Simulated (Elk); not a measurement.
System: RhPd, space group R-3m, 2 atoms in the primitive cell.

```cif
data_structure
_symmetry_space_group_name_H-M 'R-3m:H'
_symmetry_Int_Tables_number 166
_cell_length_a 2.7584
_cell_length_b 2.7584
_cell_length_c 13.4857
_cell_angle_alpha 90.000
_cell_angle_beta 90.000
_cell_angle_gamma 120.000
_cell_volume 88.86
loop_
_atom_site_label
_atom_site_type_symbol
_atom_site_symmetry_multiplicity
_atom_site_Wyckoff_symbol
_atom_site_fract_x
_atom_site_fract_y
_atom_site_fract_z
_atom_site_occupancy
Pd1 Pd 3 a 0.00000 0.00000 0.00000 1
Rh1 Rh 3 b 0.66667 0.33333 0.83333 1
```

Level of theory: LDA, all-electron APW+lo, no spin polarisation, no spin-orbit coupling, 11×11×11 k mesh, Fermi-Dirac smearing of 0.05 eV; code Elk.

Predict the main features of the band structure. The path is Γ–L–B1.

A metal: 2 bands cross the Fermi level along this path. Bands cross the Fermi level on every line of the path. At L the nearest levels lie 0.18 eV below and 0.71 eV above the Fermi level.

With so many states at the Fermi level a magnetic or distorted state may lie lower. The cell comes from a database of computed structures, and whether it is the stable form of this composition wasn't checked. In reduced coordinates of the cell that was run, L is (0.5, 0, 0) and B1 is (0.5, 0.188, −0.188).

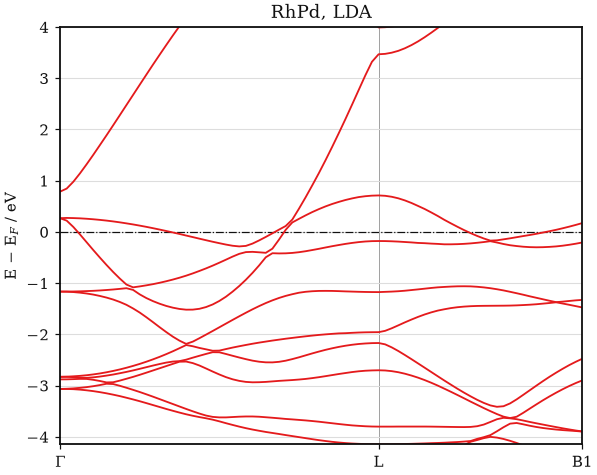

Band structure. Energies are counted from the Fermi level.

Cost: the LDA band structure behind this (2 atoms in its input) needed 3.5 min (wall time) on 2 threads of Intel Xeon at 2.5 GHz (Skylake/Cascade Lake). Command: `OMP_NUM_THREADS=2 elk`. The host was shared with other jobs.
